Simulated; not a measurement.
Consider SnSe.

Input file:

```
crystal:
  lattice:
    - [0.0, 3.01, 3.01]
    - [3.01, 0.0, 3.01]
    - [3.01, 3.01, 0.0]
  atoms:
    - { symbol: Sn, position: [0.0, 0.0, 0.0] }
    - { symbol: Se, position: [0.5, 0.5, 0.5] }
basis:
  ecutwfc: 420
kpoints:
  mp_grid: { grid: [10, 10, 10] }
hamiltonian:
  xc: pbe
  dispersion: d3bj
scf:
  occupations: { method: gaussian, width: 0.02 }
output:
  forces: true
  stress: true
  eigenvalues: true
  write_density: true
  write_potential: true
  elf: true
  volumetric_format: npy
relax:
  adjacent_minimum: "off"
  f_tol: 0.005
  max_steps: 80
  cell: { stress_tol: 0.05 }
```

Run with:

```sh
dft run input.yaml --threads 1 --pin off --max-ram 3072MiB --backend cpu --events-out ev --progress --plain --runs-dir out
```

Below, planes, directions and counts refer to the conventional cell (a = 5.98 Å, b = 5.98 Å, c = 5.98 Å, α = 90.00°, β = 90.00°, γ = 90.00°).

The fields are those of the run's last geometry, not of the input's.

Space group Fm-3m.

Level of theory: DFT PBE+D3(BJ), scalar-relativistic, plane waves, PAW.

Question: What will maps of the valence pseudo-density and electron localisation function show?

Answer: Sn–Se (2.99 Å): ρ is about 0.23 e/Å³ halfway; the ELF is about 0.40 at the midpoint.

Question: Metal or insulator at this level of theory?

Answer: It is gapped, with a Kohn–Sham gap of 0.52 eV at the computed k-points, an upper bound to the gap of this method.

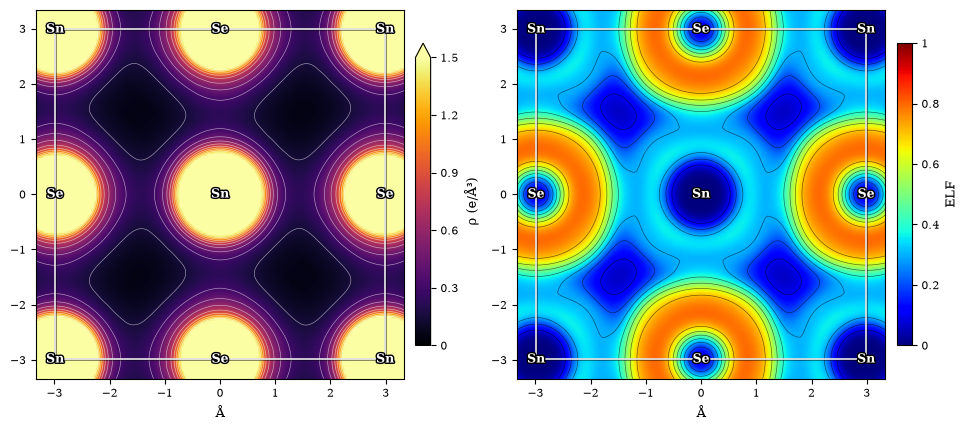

Computed valence pseudo-density and electron localisation function on the (010) plane of the conventional cell, in this order. 

A run of the PBE+D3(BJ) cell relaxation behind this (2 atoms in its input) needed 12 s (wall time) on one thread of Arm Neoverse V2. The host was shared, so the time is rough. The program was a development build.
